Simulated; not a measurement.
## YCu$_{5}$: an electron-density study

Space group P6/mmm; the calculation finds a residual pressure of about −2 GPa at this fixed cell.

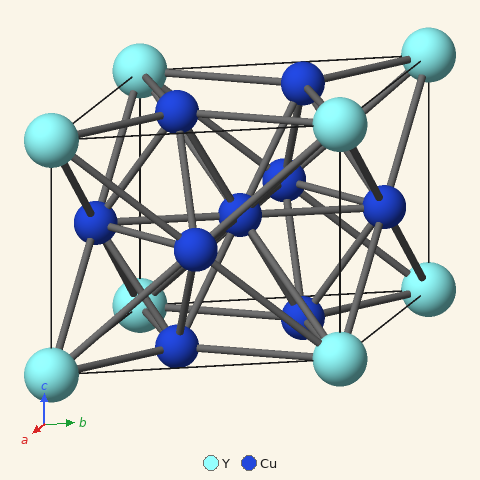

The conventional cell.

```yaml
crystal:
  lattice:
    - [5.00500, 0.00000, 0.00000]
    - [-2.50250, 4.33446, 0.00000]
    - [0.00000, 0.00000, 4.09700]
  atoms:
    - { symbol: Y, position: [0.00000, 0.00000, 0.00000] }
    - { symbol: Cu, position: [0.50000, 0.00000, 0.50000] }
    - { symbol: Cu, position: [0.50000, 0.50000, 0.50000] }
    - { symbol: Cu, position: [0.00000, 0.50000, 0.50000] }
    - { symbol: Cu, position: [0.33333, 0.66667, 0.00000] }
    - { symbol: Cu, position: [0.66667, 0.33333, 0.00000] }
```

The calculation used DFT r2SCAN, scalar-relativistic, plane waves, PAW.

Core electrons are frozen (PAW), so the maps are meaningful between the atoms, not at the nuclei.

## 1. Bonding charge

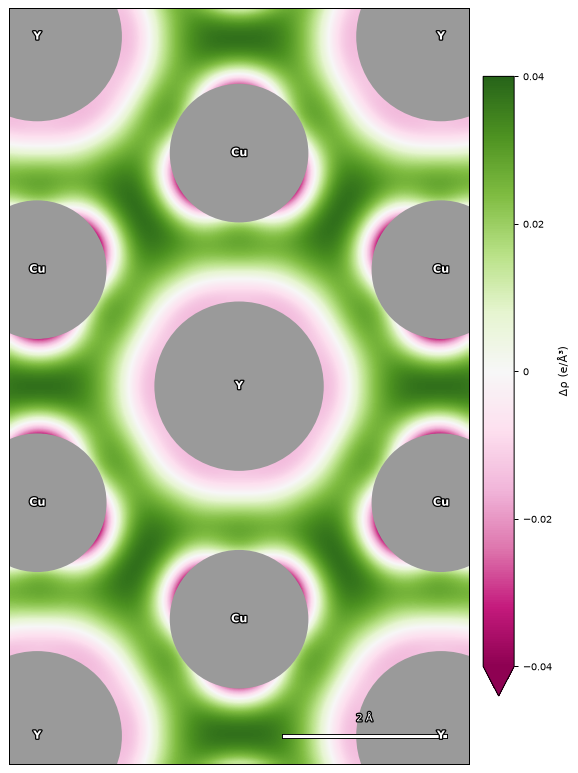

Deformation density (self-consistent density less superposed neutral spherical atoms): a map on the (001) plane of the conventional cell, with grey discs over the atomic cores. Cores are masked to 1.0 Å (Y) and 0.9 Å (Cu).

Question: What does the deformation density say about the bonding?

Answer: Cu–Cu (2.50 Å): Δρ is +0.04 e/Å³ at the midpoint (this contact isn't in the plane drawn).
- Cu–Y (2.89 Å): Δρ is +0.009 e/Å³ at the midpoint.
- Over the whole cell, outside the masked cores, the largest gain, 0.06 e/Å³, lies 1.5 Å from a copper nucleus, and the largest loss lies at the edge of the masked core of Y.
- The rearranged charge, half the integral of |Δρ|, is about 0.25 e an atom.
- Bader charges: Y +1.75 and Cu −0.40 to −0.32 e. Among metals such charges hang on how the charge between the atoms is shared out.

## 2. Change of volume

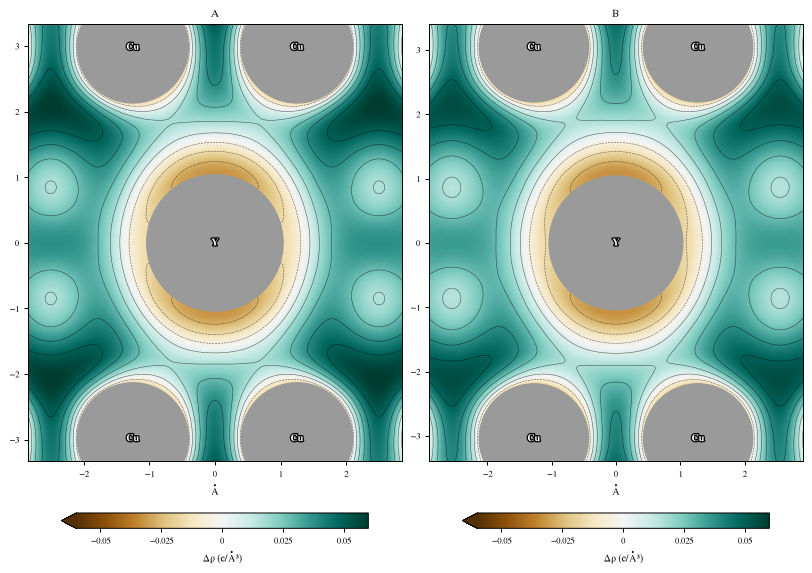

YCu$_{5}$: deformation density on the (011) plane of the conventional cell at two volumes, with the same fractional coordinates and one colour scale. Grey discs cover the cores. Panel B has 106 % of the volume of panel A.

Question: What changes between the database cell and the scaled one?

Answer: From A to B, Cu–Cu goes from 2.50 to 2.55 Å, and Δρ at its midpoint from +0.045 to +0.042 e/Å³.
- The pressure is −2.2 GPa in A and −7.9 GPa in B.
- The rearranged charge is 0.25 e an atom in A and 0.24 e in B.

## 3. Moving an atom

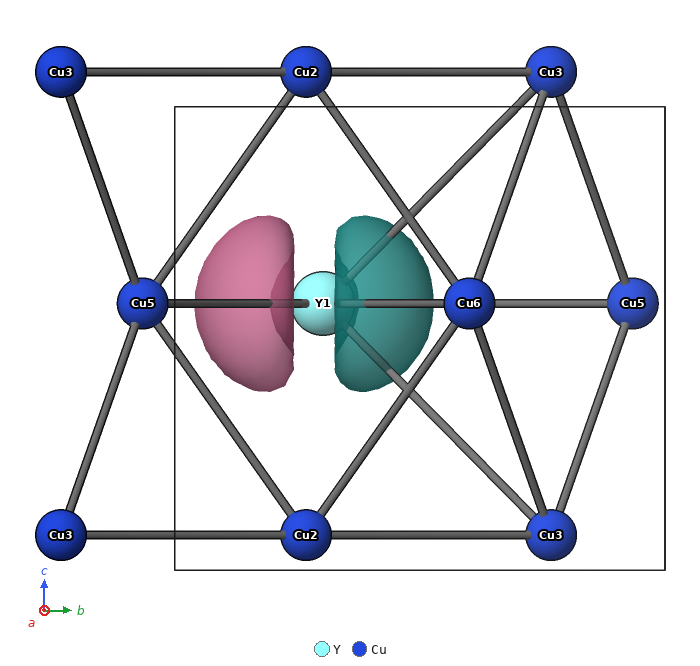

YCu$_{5}$: one atom of the 6-atom cell (and its periodic copies) was moved a little. Density after less density before, teal at +0.3 and pink at −0.3 e/Å³, seen along the a axis; cell a = 5.00 Å, b = 5.00 Å, c = 4.10 Å, α = 90.00°, β = 90.00°, γ = 120.00°. The lobes lie largely inside the PAW sphere, where the density is a smoothed one.

Question: Find the displaced atom and its direction.

Answer: Y1 moved towards the teal lobe, to the right in the picture. In the run the shift was 0.15 Å along [1 2 0] in the axes of the cell drawn.

Question: How much does the computed force on the atom change?

Answer: The force on it changes by 0.90 eV/Å along the move, against it: a stiffness of about 6 eV/Å² for this sublattice shift.

## 4. Putting it together

The two pressures give a mean stiffness −ΔP/Δln V of about 98 GPa over this range, with the atoms held at their fractional positions.

Run times: 83 s (base cell), 83 s (scaled cell) and 3 min (moved atom), on 2 threads of Intel(R) Xeon(R) Processor @ 2.50GHz (Skylake/Cascade Lake), on a shared host.
